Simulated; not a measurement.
Geometry relaxation, with input and output: Zr8O17 (charge −2) (part 3 of 4)

Zr8O17 (defect cell, 25 atoms in the cell, total charge −2); DFT, PBE, plane waves, PAW; cutoff 420 eV, 2×2×2 k-mesh, Gaussian smearing of 0.02 eV. The structure derives from a Materials Project entry. The run did not end well. The settings of this run were made unusual or wrong on purpose.

The program's output, continued
```
SCF iter   1: F=—  HF=-43132.206192 eV  |F-HF|=—  |Δ(HF+E_count)|=         —  Δρ=9.77e-3  dr2=1.38e-1  ethr=6.47e-4  ⟨swp⟩=4.0  Hψ=1002  notcnv=0  defer=79
preconditioner: auto → Resta (q_TF=auto, 2.567 Å⁻¹)  ε∞=4.2  [insulator: Δε(μ)=3.386 eV  Ē_g=16.469 eV  σ=0.020 eV  W_gap=1.00  n_scr=76 (ndim 1)  ℏωp=29.7 eV  f_vac=0.011  D(μ)=0.00/eV (n_scr^D=0)  ε∞_Penn≈4.2]
SCF iter   2: F=—  HF=-43132.202655 eV  |F-HF|=—  |Δ(HF+E_count)|=   3.54e-3  Δρ=9.70e-3  dr2=1.38e-1  ethr=6.89e-5  ⟨swp⟩=1.2  Hψ=578  notcnv=0  defer=79
SCF iter   3: F=—  HF=-43132.202633 eV  |F-HF|=—  |Δ(HF+E_count)|=   2.18e-5  Δρ=9.71e-3  dr2=1.38e-1  ethr=6.89e-5  ⟨swp⟩=1.0  Hψ=421  notcnv=0  defer=79
SCF iter   4: F=—  HF=-43132.202594 eV  |F-HF|=—  |Δ(HF+E_count)|=   3.99e-5  Δρ=9.70e-3  dr2=1.37e-1  ethr=6.88e-5  ⟨swp⟩=1.0  Hψ=421  notcnv=0  defer=79
SCF iter   5: F=—  HF=-43132.202567 eV  |F-HF|=—  |Δ(HF+E_count)|=   2.67e-5  Δρ=9.69e-3  dr2=1.37e-1  ethr=6.87e-5  ⟨swp⟩=1.0  Hψ=421  notcnv=0  defer=79
SCF iter   6: F=—  HF=-43132.202536 eV  |F-HF|=—  |Δ(HF+E_count)|=   3.05e-5  Δρ=9.68e-3  dr2=1.37e-1  ethr=6.86e-5  ⟨swp⟩=1.0  Hψ=421  notcnv=0  defer=79
SCF iter   7: F=—  HF=-43132.202501 eV  |F-HF|=—  |Δ(HF+E_count)|=   3.52e-5  Δρ=9.67e-3  dr2=1.37e-1  ethr=6.84e-5  ⟨swp⟩=1.0  Hψ=421  notcnv=0  defer=79
SCF iter   8: F=—  HF=-43132.202466 eV  |F-HF|=—  |Δ(HF+E_count)|=   3.49e-5  Δρ=9.66e-3  dr2=1.36e-1  ethr=6.83e-5  ⟨swp⟩=1.0  Hψ=421  notcnv=0  defer=79
SCF iter   9: F=—  HF=-43132.202435 eV  |F-HF|=—  |Δ(HF+E_count)|=   3.09e-5  Δρ=9.65e-3  dr2=1.36e-1  ethr=6.81e-5  ⟨swp⟩=1.0  Hψ=421  notcnv=0  defer=79
SCF iter  10: F=—  HF=-43132.202400 eV  |F-HF|=—  |Δ(HF+E_count)|=   3.48e-5  Δρ=9.64e-3  dr2=1.36e-1  ethr=6.80e-5  ⟨swp⟩=1.0  Hψ=421  notcnv=0  defer=79
SCF iter  11: F=—  HF=-43132.202374 eV  |F-HF|=—  |Δ(HF+E_count)|=   2.68e-5  Δρ=9.63e-3  dr2=1.35e-1  ethr=6.78e-5  ⟨swp⟩=1.0  Hψ=421  notcnv=0  defer=79
SCF iter  12: F=—  HF=-43132.202341 eV  |F-HF|=—  |Δ(HF+E_count)|=   3.23e-5  Δρ=9.62e-3  dr2=1.35e-1  ethr=6.77e-5  ⟨swp⟩=1.0  Hψ=421  notcnv=0  defer=79
SCF iter  13: F=—  HF=-43132.202305 eV  |F-HF|=—  |Δ(HF+E_count)|=   3.64e-5  Δρ=9.61e-3  dr2=1.35e-1  ethr=6.76e-5  ⟨swp⟩=1.0  Hψ=421  notcnv=0  defer=79
SCF iter  14: F=—  HF=-43132.202280 eV  |F-HF|=—  |Δ(HF+E_count)|=   2.47e-5  Δρ=9.60e-3  dr2=1.35e-1  ethr=6.74e-5  ⟨swp⟩=1.0  Hψ=421  notcnv=0  defer=79
SCF iter  15: F=—  HF=-43132.202254 eV  |F-HF|=—  |Δ(HF+E_count)|=   2.62e-5  Δρ=9.59e-3  dr2=1.34e-1  ethr=6.73e-5  ⟨swp⟩=1.0  Hψ=421  notcnv=0  defer=79
SCF iter  16: F=—  HF=-43132.202220 eV  |F-HF|=—  |Δ(HF+E_count)|=   3.42e-5  Δρ=9.58e-3  dr2=1.34e-1  ethr=6.71e-5  ⟨swp⟩=1.0  Hψ=421  notcnv=0  defer=79
SCF iter  17: F=—  HF=-43132.202189 eV  |F-HF|=—  |Δ(HF+E_count)|=   3.07e-5  Δρ=9.57e-3  dr2=1.34e-1  ethr=6.70e-5  ⟨swp⟩=1.0  Hψ=421  notcnv=0  defer=79
SCF iter  18: F=—  HF=-43132.202159 eV  |F-HF|=—  |Δ(HF+E_count)|=   3.05e-5  Δρ=9.57e-3  dr2=1.33e-1  ethr=6.69e-5  ⟨swp⟩=1.0  Hψ=421  notcnv=0  defer=79
SCF iter  19: F=—  HF=-43132.202127 eV  |F-HF|=—  |Δ(HF+E_count)|=   3.14e-5  Δρ=9.56e-3  dr2=1.33e-1  ethr=6.67e-5  ⟨swp⟩=1.0  Hψ=421  notcnv=0  defer=79
SCF iter  20: F=—  HF=-43132.202097 eV  |F-HF|=—  |Δ(HF+E_count)|=   2.98e-5  Δρ=9.55e-3  dr2=1.33e-1  ethr=6.66e-5  ⟨swp⟩=1.0  Hψ=421  notcnv=0  defer=79
SCF iter  21: F=—  HF=-43132.202066 eV  |F-HF|=—  |Δ(HF+E_count)|=   3.18e-5  Δρ=9.54e-3  dr2=1.33e-1  ethr=6.64e-5  ⟨swp⟩=1.0  Hψ=421  notcnv=0  defer=79
SCF iter  22: F=—  HF=-43132.202040 eV  |F-HF|=—  |Δ(HF+E_count)|=   2.55e-5  Δρ=9.53e-3  dr2=1.32e-1  ethr=6.63e-5  ⟨swp⟩=1.0  Hψ=421  notcnv=0  defer=79
SCF iter  23: F=—  HF=-43132.202013 eV  |F-HF|=—  |Δ(HF+E_count)|=   2.73e-5  Δρ=9.52e-3  dr2=1.32e-1  ethr=6.62e-5  ⟨swp⟩=1.0  Hψ=421  notcnv=0  defer=79
SCF iter  24: F=—  HF=-43132.201981 eV  |F-HF|=—  |Δ(HF+E_count)|=   3.18e-5  Δρ=9.51e-3  dr2=1.32e-1  ethr=6.60e-5  ⟨swp⟩=1.0  Hψ=421  notcnv=0  defer=79
SCF iter  25: F=—  HF=-43132.201952 eV  |F-HF|=—  |Δ(HF+E_count)|=   2.92e-5  Δρ=9.50e-3  dr2=1.31e-1  ethr=6.59e-5  ⟨swp⟩=1.0  Hψ=421  notcnv=0  defer=79
SCF iter  26: F=—  HF=-43132.201927 eV  |F-HF|=—  |Δ(HF+E_count)|=   2.52e-5  Δρ=9.49e-3  dr2=1.31e-1  ethr=6.57e-5  ⟨swp⟩=1.0  Hψ=421  notcnv=0  defer=79
SCF iter  27: F=—  HF=-43132.201896 eV  |F-HF|=—  |Δ(HF+E_count)|=   3.07e-5  Δρ=9.48e-3  dr2=1.31e-1  ethr=6.56e-5  ⟨swp⟩=1.0  Hψ=421  notcnv=0  defer=79
SCF iter  28: F=—  HF=-43132.201871 eV  |F-HF|=—  |Δ(HF+E_count)|=   2.48e-5  Δρ=9.47e-3  dr2=1.31e-1  ethr=6.55e-5  ⟨swp⟩=1.0  Hψ=421  notcnv=0  defer=79
SCF iter  29: F=—  HF=-43132.201838 eV  |F-HF|=—  |Δ(HF+E_count)|=   3.32e-5  Δρ=9.46e-3  dr2=1.30e-1  ethr=6.53e-5  ⟨swp⟩=1.0  Hψ=421  notcnv=0  defer=79
SCF iter  30: F=—  HF=-43132.201814 eV  |F-HF|=—  |Δ(HF+E_count)|=   2.40e-5  Δρ=9.45e-3  dr2=1.30e-1  ethr=6.52e-5  ⟨swp⟩=1.0  Hψ=421  notcnv=0  defer=79
SCF iter  31: F=—  HF=-43132.201778 eV  |F-HF|=—  |Δ(HF+E_count)|=   3.62e-5  Δρ=9.44e-3  dr2=1.30e-1  ethr=6.51e-5  ⟨swp⟩=1.0  Hψ=421  notcnv=0  defer=79
SCF iter  32: F=—  HF=-43132.201671 eV  |F-HF|=—  |Δ(HF+E_count)|=   1.07e-4  Δρ=9.44e-3  dr2=1.30e-1  ethr=5.00e-7  ⟨swp⟩=9.0  Hψ=1720  notcnv=0
Mixer restart at iter 32: flushing history
iteration 32: the SCF's residuals had fallen too slowly under its mixing. It goes on by minimising its free energy, and can end on another state than longer mixing would; under `scf.algorithm: density_mixing` no SCF does so, but by `scf.convergence.dm_fallback`
SCF iter  33: F=—  HF=-43132.201411 eV  |F-HF|=—  |Δ(HF+E_count)|=   2.60e-4  Δρ=2.37e-3  dr2=2.18e-2  ethr=5.00e-7  ⟨swp⟩=10.0  Hψ=4039  notcnv=0
SCF iter  34: F=—  HF=-43132.194479 eV  |F-HF|=—  |Δ(HF+E_count)|=   6.93e-3  Δρ=7.07e-4  dr2=1.61e-3  ethr=5.00e-7  ⟨swp⟩=6.0  Hψ=2112  notcnv=0
SCF iter  35: F=—  HF=-43132.194105 eV  |F-HF|=—  |Δ(HF+E_count)|=   3.74e-4  Δρ=1.44e-4  dr2=8.62e-5  ethr=5.00e-7  ⟨swp⟩=4.8  Hψ=2276  notcnv=0
SCF iter  36: F=—  HF=-43132.194081 eV  |F-HF|=—  |Δ(HF+E_count)|=   2.43e-5  Δρ=4.80e-5  dr2=7.35e-6  ethr=5.29e-9  ⟨swp⟩=4.8  Hψ=2008  notcnv=0
```

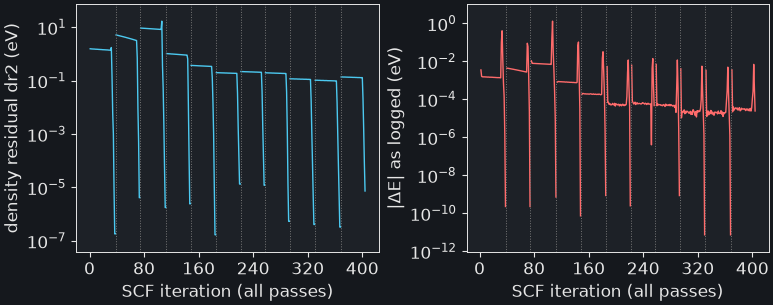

Fig. 1: Convergence of the self-consistent field: density residual dr2 and size of the energy change against the SCF iteration. Dotted lines part the SCF passes that the log prints in full.

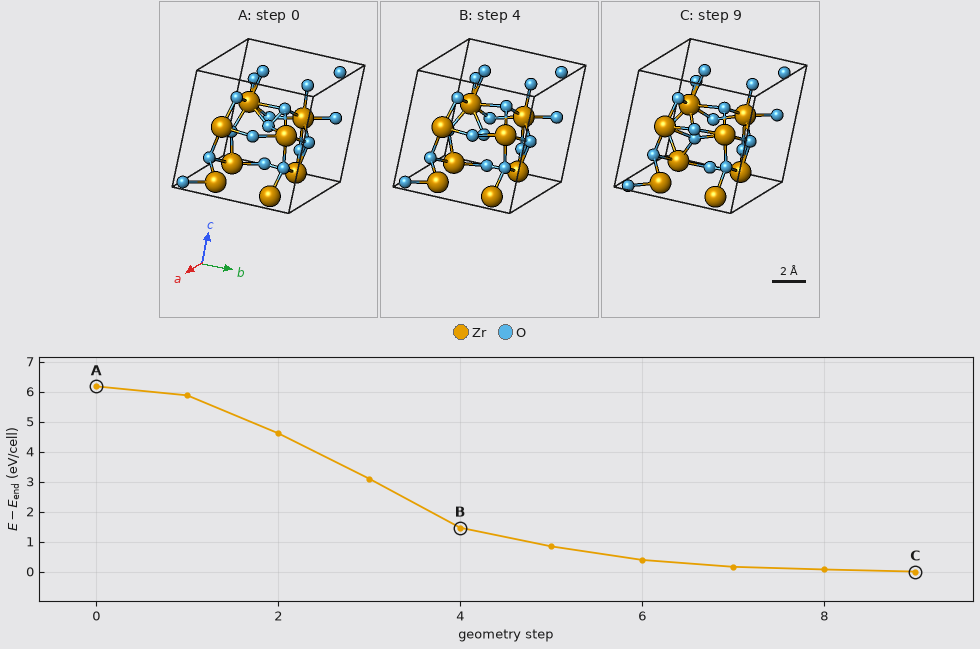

Fig. 2: Frames of the relaxation (ball-and-stick view of the cell of the calculation (origin shifted), seen slightly off an axis) above the curves, on which the letters mark them (the first geometry is step 0 here and step 1 in the log).

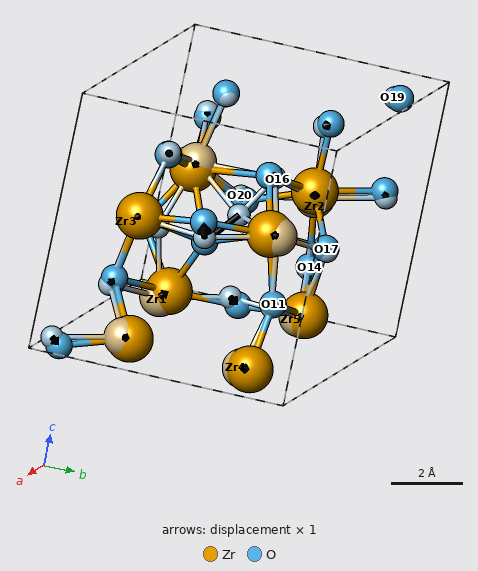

Fig. 3: Start (faint) and end (solid) with the displacements as black arrows, at true length (ball-and-stick view of the cell of the calculation (origin shifted), seen slightly off an axis). The run was cut off at its time limit before the relaxation converged, so the last structure is only a point on the way. The atom that moves furthest is O25 (1.23 Å). By element the largest moves are O 1.23 Å, Zr 0.31 Å. The cell stays as it was. Among the contacts that change: Zr1–O25 3.387 → 2.084 Å, O16–O25 1.461 → 2.607 Å, Zr4–O21 3.453 → 2.324 Å, Zr3–O21 2.196 → 3.066 Å. New near contacts form: Zr1–O25 (3.39 → 2.08 Å), Zr3–O25 (3.24 → 2.45 Å), Zr4–O21 (3.45 → 2.32 Å). Near contacts open: O16–O25 (1.46 → 2.61 Å), Zr3–O21 (2.20 → 3.07 Å). Among the angles that change: Zr6–O25–Zr7 148.4° → 109.9°, Zr1–O21–Zr6 141.0° → 113.8°, Zr3–O23–Zr7 144.4° → 128.4°. Over 9 geometry steps the energy falls by 6.172 eV per cell of the calculation. The largest force component goes from 2.5 to 0.14 eV/Å. (Atoms are counted from 1 in the order of the input.)

Trajectory as extended XYZ (Å, eV, eV/Å), 10 frames, from step=1 to step=10
```
25
Lattice="-4.2974 0.0000 -5.2918 5.1896 5.2421 -0.0120 5.1896 -5.2421 -0.0120" Properties=species:S:1:pos:R:3:forces:R:3 step=1 energy=-43125.99263
Zr    3.9048   -0.1736   -1.1162   -0.7598   0.0265   0.0890
Zr    9.1382   -0.1657   -1.0567   -0.2367  -0.0760   0.2730
Zr    4.3164   -2.3792   -3.7439   -0.4078   0.2290  -0.1456
Zr    4.4977    2.8210   -3.8353   -0.5229   0.4067   0.2537
Zr    1.6882   -2.8132   -1.5500    0.1217  -0.0893   0.0174
Zr    1.6242    2.4398   -1.5203    0.3396  -0.0421   0.3365
Zr   -3.0643    0.2244   -4.2435    0.3743   0.2766   0.1397
Zr    2.1068    0.2822   -4.1876    0.3484  -0.0172  -0.1388
O     5.6198    0.9145   -0.8364    0.4800   0.4297   0.0589
O     0.4828    0.9086   -0.8102   -0.1227  -0.2215  -0.0646
O     0.9855   -3.4380   -3.5412   -0.1031  -0.1625   0.1985
O     0.9186    1.8254   -3.4538   -0.1391  -0.1065   0.0141
O    -1.4776    1.3830   -5.1919    0.5974  -0.0774  -0.1084
O     3.7199    1.3640   -5.2050    0.1134  -0.1055  -0.1785
O     2.7354   -1.2060   -2.7711   -0.3913  -0.2402   0.0430
O     3.1333    4.0109   -2.6360    2.0373  -1.0430  -1.0511
O     3.2590   -3.9379   -2.5653    0.1982   0.0587   0.0446
O     3.2593    1.3191   -2.5583    0.1888   0.2997  -0.1577
O     2.3114   -1.3361   -0.0848   -0.3379  -0.0681   0.0566
O     7.4992   -1.3379   -0.0780   -0.2071   0.1118   0.1978
O     4.8823   -1.8518   -1.6885    0.3456  -0.4874  -0.2149
O     5.1890    3.5360   -1.8772    0.6000  -0.1210   0.2709
O     5.5312   -0.8543   -4.5379   -0.0974  -0.0014   0.0006
O     0.3679   -0.8016   -4.4703    0.1176   0.1360   0.0896
O     6.9102   -0.8889   -2.5055   -2.5368   0.8844  -0.0243
25
Lattice="-4.2974 0.0000 -5.2918 5.1896 5.2421 -0.0120 5.1896 -5.2421 -0.0120" Properties=species:S:1:pos:R:3:forces:R:3 step=2 energy=-43126.29215
Zr    3.8883   -0.1940   -1.1234   -0.1405   0.1096   0.3039
Zr    9.1249   -0.2011   -1.0669    0.1531  -0.1491  -0.0256
Zr    4.2902   -2.3525   -3.7533    0.2928  -0.0940   0.1725
Zr    4.4938    2.8524   -3.8322   -0.3273   0.4885   0.5719
Zr    1.7181   -2.8400   -1.5375   -0.4136   0.0216  -0.1294
Zr    1.6399    2.4321   -1.5074    0.0475   0.3185  -0.4443
Zr   -3.0487    0.2583   -4.2452   -0.1109  -0.2242   0.5010
Zr    2.1284    0.3094   -4.1814   -0.2033   0.1780  -0.1621
O     5.6238    0.9227   -0.8270    0.4682   0.3129   0.1451
O     0.4807    0.8779   -0.8319    0.2019   0.1085   0.1313
O     0.9548   -3.4537   -3.5054    0.2600  -0.2517   0.0266
O     0.8865    1.8194   -3.4375    0.2550  -0.2310  -0.0777
O    -1.4085    1.3800   -5.2003    0.0695   0.0113  -0.1756
O     3.7629    1.3578   -5.2078   -0.1159  -0.0740  -0.2242
O     2.6782   -1.2219   -2.7698    0.2517   0.0356   0.0508
O     3.1118    3.9881   -2.6820    3.6216  -1.2907  -0.8134
O     3.2988   -3.9390   -2.5624   -0.1858   0.0138  -0.1039
O     3.2961    1.3498   -2.5614   -0.0967  -0.2799  -0.0979
O     2.2706   -1.3385   -0.0764    0.1318   0.0068  -0.0867
O     7.4581   -1.3204   -0.0670   -0.0030  -0.0022   0.1381
O     4.8891   -1.8855   -1.6990   -0.2718   0.1014   0.0565
O     5.2380    3.5251   -1.8584    0.0524   0.0668   0.2083
O     5.5303   -0.8357   -4.5357   -0.5171  -0.2574  -0.2671
O     0.3803   -0.7692   -4.4597   -0.1311  -0.1650  -0.1575
O     6.8527   -0.8768   -2.5357   -3.2888   1.2461   0.4593
25
Lattice="-4.2974 0.0000 -5.2918 5.1896 5.2421 -0.0120 5.1896 -5.2421 -0.0120" Properties=species:S:1:pos:R:3:forces:R:3 step=3 energy=-43127.55618
Zr    3.8693   -0.2042   -1.1203    1.2820  -0.0310   0.0494
Zr    9.1263   -0.2451   -1.0841   -0.1359  -0.4589  -1.5322
Zr    4.2666   -2.3333   -3.7593    1.3479  -0.2768   0.6900
Zr    4.5064    2.8781   -3.8251   -0.6389   0.9409   0.9625
Zr    1.7507   -2.8648   -1.5264   -0.8353  -0.0954  -0.1672
Zr    1.6476    2.4442   -1.5080   -0.1463   2.2486  -2.3386
Zr   -3.0450    0.2823   -4.2326   -0.7921  -2.4361   3.0440
Zr    2.1529    0.3383   -4.1826   -0.8375   0.3039  -0.2918
O     5.6406    0.9464   -0.8099    0.0714   0.1519   0.5671
O     0.4899    0.8533   -0.8485    0.5334   0.5160   0.2059
O     0.9321   -3.4851   -3.4588    1.0081  -0.0409  -0.3223
O     0.8616    1.8048   -3.4289    0.5265  -0.1982  -0.0925
O    -1.3448    1.3794   -5.2140   -0.8894   0.4260   0.0684
O     3.8118    1.3467   -5.2239   -0.6579  -0.0567   0.0492
O     2.6344   -1.2332   -2.7659    0.9703   0.5639  -0.1366
O     3.1738    3.9353   -2.7464    5.0440  -1.7044  -0.7378
O     3.3323   -3.9458   -2.5628   -0.2846   0.3795  -0.5341
O     3.3276    1.3718   -2.5714   -0.5510  -1.2760   0.1924
O     2.2356   -1.3419   -0.0648    0.8396   0.2351  -0.6443
O     7.4188   -1.3012   -0.0528    0.3287  -0.5518   0.2890
O     4.8755   -1.9113   -1.7043   -1.3258  -0.1072   0.7503
O     5.2995    3.5155   -1.8322    0.0910   0.0882   0.4683
O     5.5100   -0.8313   -4.5414   -1.0382  -0.7184  -0.8388
O     0.3968   -0.7432   -4.4555   -0.1230  -0.1803  -0.4678
O     6.6689   -0.8111   -2.5449   -3.7873   2.2781   0.7678
25
Lattice="-4.2974 0.0000 -5.2918 5.1896 5.2421 -0.0120 5.1896 -5.2421 -0.0120" Properties=species:S:1:pos:R:3:forces:R:3 step=4 energy=-43129.06986
Zr    3.8769   -0.2068   -1.1184    1.3842   0.2225  -0.2034
Zr    9.1311   -0.2670   -1.1183    0.3283  -0.0342  -1.1950
Zr    4.2644   -2.3295   -3.7567    1.2301  -0.3515   0.4737
Zr    4.5305    2.8824   -3.8232    0.1797   0.1090   0.2786
Zr    1.7742   -2.8782   -1.5196   -0.6948  -0.1136  -0.1802
Zr    1.6374    2.4902   -1.5397   -0.5052   1.9607  -2.0199
Zr   -3.0599    0.2515   -4.1871   -0.8714  -2.5448   2.6183
Zr    2.1595    0.3494   -4.1861   -0.7640   0.1810  -0.1873
O     5.6465    0.9622   -0.7891   -0.0397   0.2839   0.7568
O     0.5020    0.8549   -0.8512    0.4246   0.4887   0.3064
O     0.9490   -3.4954   -3.4394    0.8292   0.2807  -0.5192
O     0.8562    1.8071   -3.4360    0.7092  -0.0575  -0.0420
O    -1.3529    1.3861   -5.2119   -0.9070   0.4360   0.1103
O     3.8242    1.3351   -5.2275   -0.6562   0.1213   0.2161
O     2.6368   -1.2264   -2.7672    0.9617   0.5728  -0.1028
O     3.2513    3.8970   -2.7805    1.0316  -0.1022   0.0615
O     3.3516   -3.9415   -2.5751   -0.3397   0.0175  -0.4141
O     3.3299    1.3615   -2.5727   -0.5797  -1.1240   0.1218
O     2.2463   -1.3420   -0.0700    1.0428   0.1444  -0.5058
O     7.4117   -1.3022   -0.0459    0.3648  -0.5037  -0.0189
O     4.8336   -1.9434   -1.6869   -1.5192  -0.5476   1.1876
O     5.3471    3.5078   -1.8149   -0.3292   0.2634   0.2605
O     5.4848   -0.8493   -4.5659   -0.7027  -0.5734  -1.1114
O     0.4129   -0.7332   -4.4613   -0.2932  -0.4345  -0.3358
O     6.4940   -0.7259   -2.5200   -0.2841   1.3052   0.4440
25
Lattice="-4.2974 0.0000 -5.2918 5.1896 5.2421 -0.0120 5.1896 -5.2421 -0.0120" Properties=species:S:1:pos:R:3:forces:R:3 step=5 energy=-43130.70290
Zr    3.9609   -0.1812   -1.1285    0.8857   0.3365  -0.3498
Zr    9.1522   -0.2525   -1.1667    0.6348   0.1548  -0.2196
Zr    4.2884   -2.3807   -3.7567    0.3241  -0.2681  -0.1101
Zr    4.5417    2.8685   -3.8380    0.3448  -0.3209  -0.1975
Zr    1.7839   -2.8444   -1.5350   -0.1699  -0.0894  -0.0368
Zr    1.5863    2.5618   -1.5664   -0.4366   0.7362  -0.5664
Zr   -3.1058    0.1379   -4.1122   -0.5568  -1.0668   0.9450
Zr    2.1610    0.3374   -4.1830   -0.0979   0.1479   0.0144
O     5.6416    1.0508   -0.7245   -0.1799   0.3785   0.4254
O     0.5084    0.8720   -0.8206    0.0032  -0.0625   0.1416
O     1.0222   -3.4403   -3.4896    0.2940   0.1516  -0.2627
O     0.9027    1.8411   -3.4406    0.2397   0.0063   0.0390
O    -1.4239    1.3803   -5.1914   -0.1998   0.2426   0.1457
O     3.7845    1.3324   -5.2191   -0.1412   0.0628   0.1717
O     2.7355   -1.1980   -2.7915    0.3735   0.1375  -0.0555
O     3.2301    3.8878   -2.8005   -0.5585   0.3175   0.0493
O     3.3277   -3.9750   -2.5951   -0.2369  -0.2533   0.0478
O     3.3058    1.3307   -2.5622   -0.1402  -0.4204  -0.0301
O     2.3377   -1.3291   -0.1080    0.3470   0.0510  -0.0394
O     7.4498   -1.3172   -0.0721    0.1298  -0.0117  -0.1003
O     4.7328   -2.0504   -1.5845   -0.5415  -0.5864   0.5671
O     5.3572    3.5397   -1.8443   -0.2783   0.1880  -0.0739
O     5.4867   -0.9376   -4.6306    0.1064  -0.1070  -0.6319
O     0.4314   -0.7553   -4.4738   -0.0946  -0.1055  -0.0545
O     6.3407   -0.6343   -2.4300   -0.0511   0.3806   0.1817
```
